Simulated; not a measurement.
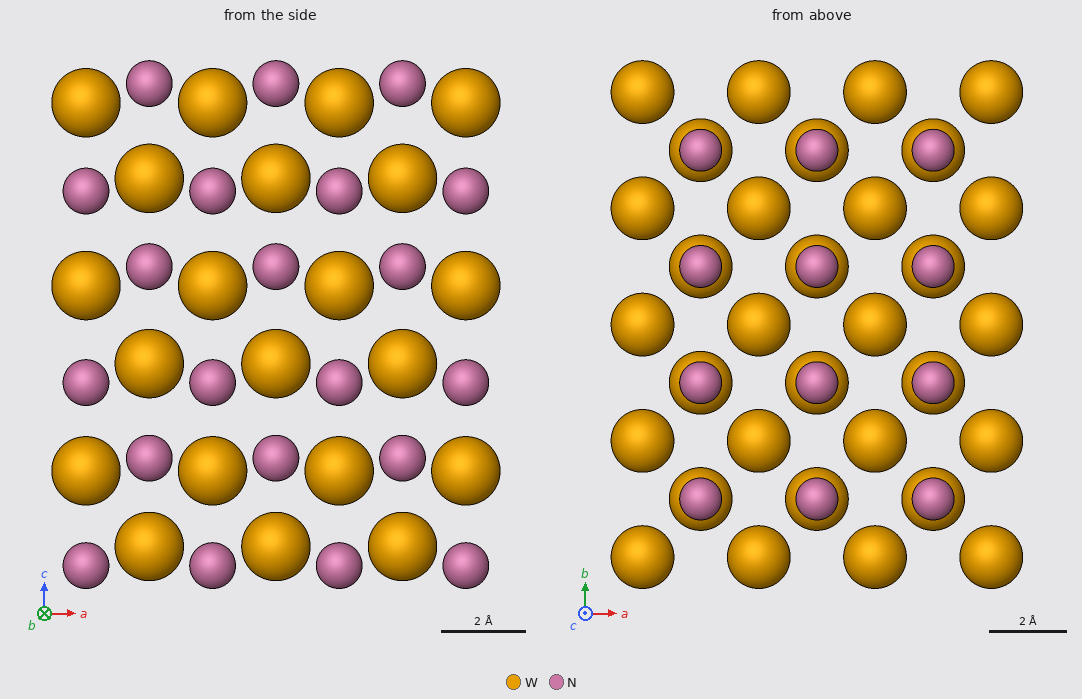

A spheres-only picture of a periodic slab, seen from the side and from above. The surface normal points up in side views; the vacuum is left out. 3×4 cells are drawn in the plane, with atoms at the edges repeated.

The cell holds 6 W, 6 N. The slab was cut from bulk WN (Fm-3m).

How far does the slab extend along the normal?

Answer. About 12 Å from the lowest to the highest atom.

Which (hkl) is this?

Answer. (1 0 0).

Level of theory: DFT PBEsol, scalar-relativistic, plane waves, PAW. Settings were 420 eV cutoff, k-points on an 11×11×1 grid, Gaussian smearing of 0.1 eV, no spin polarisation.

How large is the work function at the top and at the bottom?

Answer. 3.88 eV on both faces.

The starting point was a structure as deposited in the Crystallography Open Database, from which, or from its relaxed cell, a slab was cut. The atoms were relaxed in a fixed cell with DFT PBEsol, scalar-relativistic, plane waves, PAW.

Run time: the PBEsol relaxation behind this (12 atoms in its input) took 3.6 min on one thread (processor not recorded). The program was a development build.
